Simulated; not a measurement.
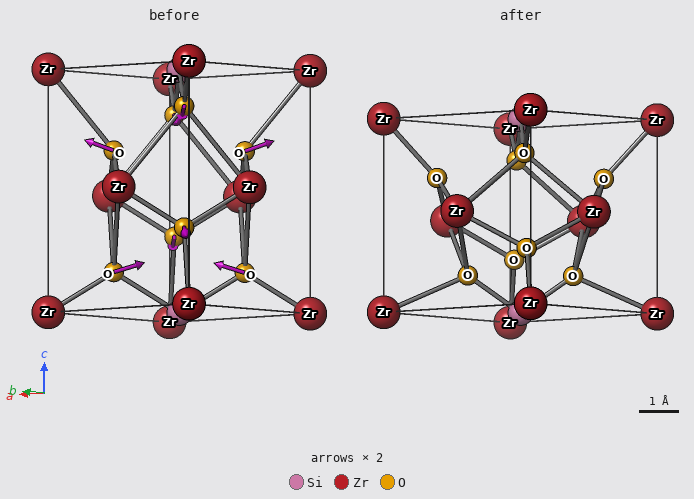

The structure of crystalline Zr$_{3}$SiO$_{8}$ (set up in P-42m) before (left) and after (right) a relaxation, at one scale. The purple arrows give the displacements (the part carried along by the change of the cell is left out), 2 times their true length.

The picture is a ball-and-stick view of the cell of the calculation, seen from a free direction.

Case: 1 of 4 Zr sites taken by Si, cell and atoms relaxed.

All numbers below come from DFT PBE, scalar-relativistic, plane waves, PAW.

The input:
```yaml
crystal:
  lattice:
    - [3.4249291994, -3.4249291994, 0.0]
    - [3.4249291994, 3.4249291994, 0.0]
    - [0.0, 0.0, 6.3501394535]
  atoms:
    - { symbol: Si, position: [0.5, 0.5, 0.0] }
    - { symbol: Zr, position: [0.0, 0.0, 0.0] }
    - { symbol: Zr, position: [0.0, 0.5, 0.5] }
    - { symbol: Zr, position: [0.5, 0.0, 0.5] }
    - { symbol: O, position: [0.25, 0.75, 0.3329581291] }
    - { symbol: O, position: [0.75, 0.25, 0.3329581291] }
    - { symbol: O, position: [0.25, 0.75, 0.8329581291] }
    - { symbol: O, position: [0.75, 0.25, 0.8329581291] }
    - { symbol: O, position: [0.25, 0.25, 0.6670418709] }
    - { symbol: O, position: [0.75, 0.75, 0.6670418709] }
    - { symbol: O, position: [0.25, 0.25, 0.1670418709] }
    - { symbol: O, position: [0.75, 0.75, 0.1670418709] }
basis:
  ecutwfc: 420
kpoints:
  mp_grid: { grid: [6, 6, 4] }
hamiltonian:
  xc: pbe
scf:
  occupations: { method: gaussian, width: 0.02 }
output:
  forces: true
  stress: true
  eigenvalues: true
relax:
  adjacent_minimum: "off"
  f_tol: 0.015
  max_steps: 60
  cell: { stress_tol: 0.15 }
```

Launched with:
```bash
dft run input.yaml --threads 2 --pin off --max-ram 5120MiB --backend cpu --events-out ev --progress --plain --runs-dir out
```

Summarise the run.

Answer. The largest moves relative to the cell, 0.43 Å, are those of O7, O8, O11 and O12. O8 goes along [−2 2 −1]. Zr and Si stay in place. Cell: a = b 4.844 → 5.058 Å (+4.4 %), c 6.350 → 5.060 Å (−20.3 %). Volume −13.1 %. Among the contacts that change: Zr2–O10 2.721 → 2.081 Å, Zr2–O11 2.014 → 2.405 Å, Si1–O11 2.014 → 1.686 Å, Zr3–O11 2.721 → 2.406 Å. Among the angles between lasting bonds that change: Zr2–O7–Zr3 114.2° → 96.1°, Zr3–O7–Zr4 78.0° → 96.0°, O7–Si1–O8 116.5° → 109.5°. The space group (tolerance 0.01 Å) goes from P-42m (No. 111) to P-43m (No. 215). The energy falls by 527 meV per atom in 7 accepted moves (9 points after the start). Largest force component: 3.4 eV/Å at the start, 0.00096 eV/Å at the end. Pressure: −8.27 GPa at the start and 0.03 GPa at the end. At 2 points the geometry stayed and the basis and grid were re-selected for the new cell (energy shift of 1.3 meV per atom at most each time).

Limits of the set-up: without a dispersion correction the spacing of layers or molecules that only dispersion holds together is unreliable.

Run time: the PBE cell relaxation behind this (12 atoms in its input) needed 2 min of wall time on 2 threads of Intel Xeon Platinum 8375C (Ice Lake), with a peak memory of 0.58 GiB. The host was shared, so the time is rough. The program was a development build.
